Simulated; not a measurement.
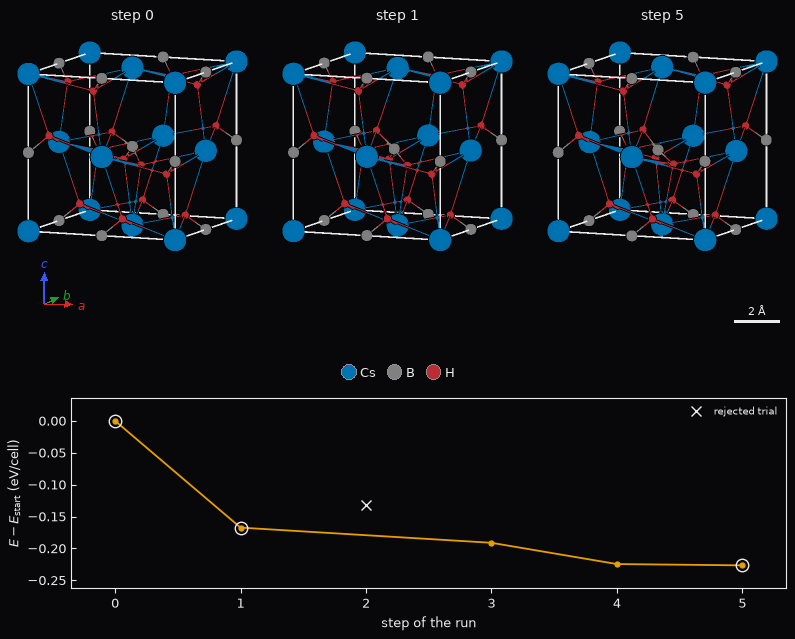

Frames of a relaxation of a defect cell of composition Cs₄B₄H₁₅, marked on the history of the run. Style: ball-and-stick. Shown: the cell of the calculation (origin shifted), slightly off an axis.

Case: H vacancy after atom 12 has jumped, atoms relaxed.

Theory: DFT PBEsol, scalar-relativistic, plane waves, PAW.

Input file:
```yaml
crystal:
  lattice:
    - [7.2246166832, 0.0, 0.0]
    - [0.0, -7.2246166832, 0.0]
    - [0.0, 0.0, -7.2246166832]
  atoms:
    - { symbol: Cs, position: [0.0, 0.5, 0.5] }
    - { symbol: Cs, position: [0.5, 0.0, 0.5] }
    - { symbol: Cs, position: [0.5, 0.5, 0.0] }
    - { symbol: Cs, position: [0.0, 1.0, 1.0] }
    - { symbol: B, position: [0.5, 0.0, 0.0] }
    - { symbol: B, position: [0.0, 0.5, 0.0] }
    - { symbol: B, position: [0.0, 0.0, 0.5] }
    - { symbol: B, position: [0.5, 0.5, 0.5] }
    - { symbol: H, position: [0.0987330372, 0.4012669628, 0.9012669628] }
    - { symbol: H, position: [0.0987330372, 0.9012669628, 0.4012669628] }
    - { symbol: H, position: [0.5987330372, 0.4012669628, 0.4012669628] }
    - { symbol: H, position: [0.5987330372, -0.0987330372, -0.0987330372] }
    - { symbol: H, position: [0.0987330372, 0.5987330372, 0.0987330372] }
    - { symbol: H, position: [0.0987330372, 0.0987330372, 0.5987330372] }
    - { symbol: H, position: [0.5987330372, 0.5987330372, 0.5987330372] }
    - { symbol: H, position: [0.4012669628, 0.0987330372, 0.9012669628] }
    - { symbol: H, position: [0.9012669628, 0.5987330372, 0.9012669628] }
    - { symbol: H, position: [0.9012669628, 0.0987330372, 0.4012669628] }
    - { symbol: H, position: [0.4012669628, 0.5987330372, 0.4012669628] }
    - { symbol: H, position: [0.4012669628, 0.9012669628, 0.0987330372] }
    - { symbol: H, position: [0.9012669628, 0.4012669628, 0.0987330372] }
    - { symbol: H, position: [0.9012669628, 0.9012669628, 0.5987330372] }
    - { symbol: H, position: [0.4012669628, 0.4012669628, 0.5987330372] }
basis:
  ecutwfc: 420
kpoints:
  mp_grid: { grid: [4, 4, 4] }
hamiltonian:
  xc: pbesol
scf:
  occupations: { method: gaussian, width: 0.05 }
output:
  forces: true
  stress: true
  eigenvalues: true
  write_density: true
  write_potential: true
  elf: true
  volumetric_format: npy
relax:
  adjacent_minimum: "off"
  f_tol: 0.02
  max_steps: 50
```

Launched with:
```bash
dft run input.yaml --threads 4 --pin off --max-ram 9216MiB --backend cpu --events-out ev --progress --plain --runs-dir out
```

**What happens along the run?**

Over 4 accepted moves (5 points after the start) the energy falls by 0.227 eV per cell of the calculation. The largest force component goes from 0.88 to 0.017 eV/Å. The line search rejected the trial step at point 2 of the run, counted from 0. The atom that moves furthest is B5 (0.26 Å along [−1 −1 −1]). Largest moves by element: B 0.26 Å, H 0.11 Å, Cs 0.03 Å. The cell doesn't change. Near-neighbour distances that change, for instance: Cs2–H20 3.069 → 2.982 Å, Cs2–H12 3.069 → 3.094 Å, B5–H12 1.235 → 1.215 Å, Cs1–H11 3.069 → 3.080 Å. Bond angles that change, for instance: Cs4–H12–B5 106.1° → 124.2°, H12–B5–H16 109.5° → 119.9°, Cs2–H12–B5 106.1° → 95.8°. The run took roughly 60 core-seconds on a shared host. From step 0 to 1: B5 moves most (0.19 Å), energy −0.167 eV per cell of the calculation. From step 1 to 5: H atoms move most (0.09 Å), energy −59.2 meV per cell of the calculation.

```
step  E − E(0), meV/atom  largest force component, eV/Å      note
   0                0.00                         0.8766          
   1               -7.28                         0.3597          
   2               -5.75                         0.9438  rejected
   3               -8.31                         0.2684          
   4               -9.76                         0.0574          
   5               -9.85                         0.0169
```

Limits of the set-up: the periodic images lie only 7.2 Å apart, so the values are limited by the cell's size.
